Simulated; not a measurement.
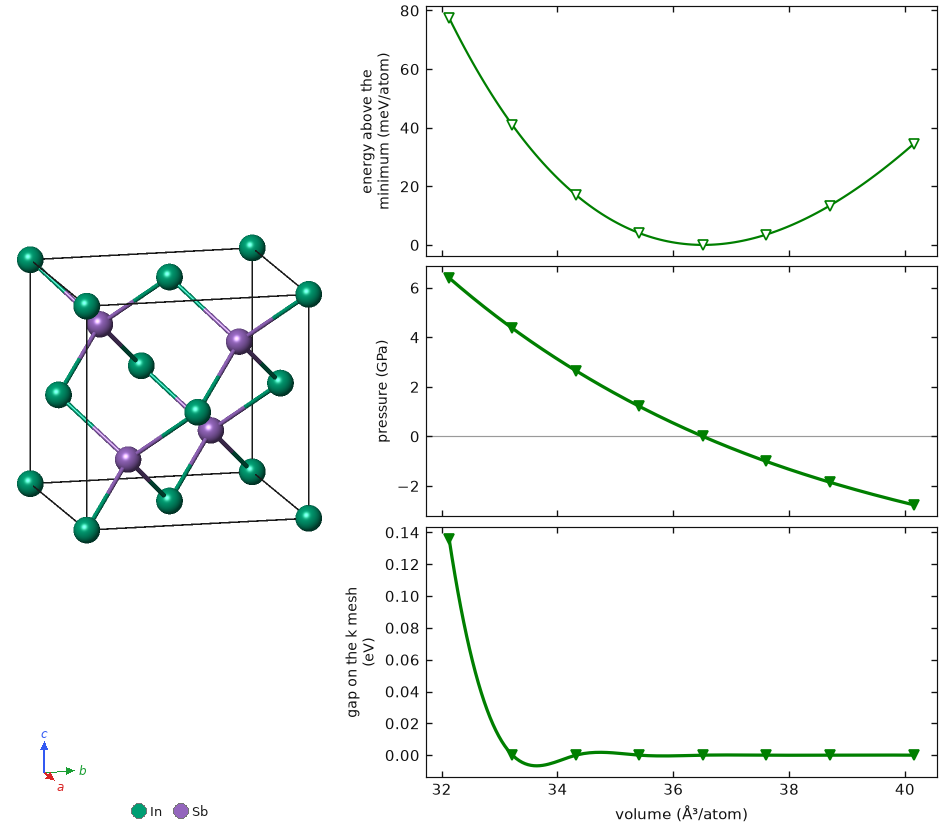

The plot gives the computed energy above the minimum, pressure and gap on the k mesh against volume for InSb, space group F-43m (No. 216). The conventional cell is drawn beside the plot.

Structure:
```
In Sb
1.0
     0.00000    3.31742    3.31742
     3.31742    0.00000    3.31742
     3.31742    3.31742    0.00000
In Sb
1 1
Cartesian
  0.0000 0.0000 0.0000
  1.6587 1.6587 1.6587
```

Calculation: third-order Birch-Murnaghan fit to density functional energies at scaled volumes of the given relaxed cell, shape and atoms relaxed at each volume (as far as symmetry leaves them free); energies count from the fitted minimum; plane waves with PAW datasets, Γ-centred k mesh. Level: PBE, no spin polarisation.

wave cutoff 420 eV; k mesh 12×12×12; occupations Gaussian; smearing width 0.1 eV.

Give the fitted equation-of-state parameters.

Answer. A third-order Birch–Murnaghan fit gives V0 = 36.51 Å³/atom, B0 = 36.7 GPa and B′ = 4.9.

What does the pressure do across the range?

Answer. It falls from 6.40 GPa at volume 32.128 Å³/atom to −2.77 GPa at 40.160 Å³/atom, and changes sign near 36.5 Å³/atom.

What happens to the gap?

Answer. It is closed at 7 of the 8 points and is largest, 0.136 eV, at 32.128 Å³/atom.

Limits of the calculation: a crossing between the sampled k points may be missed; the gap is small or closes, and spin-orbit coupling could change it.

Wall-clock times with 2 atoms in the input, where recorded: PBE single point (7 runs), 7.8 to 11 s each; PBE cell relaxation, 53 s. They ran on one thread of Arm Neoverse V1. Launch command: `dft run input.yaml --threads 1 --pin off --max-ram 2560MiB --backend cpu --events-out ev --progress --plain --runs-dir out`. The times give a sense of scale, and aren't a controlled comparison. The hosts were shared, so the times are rough. The program was a development build.
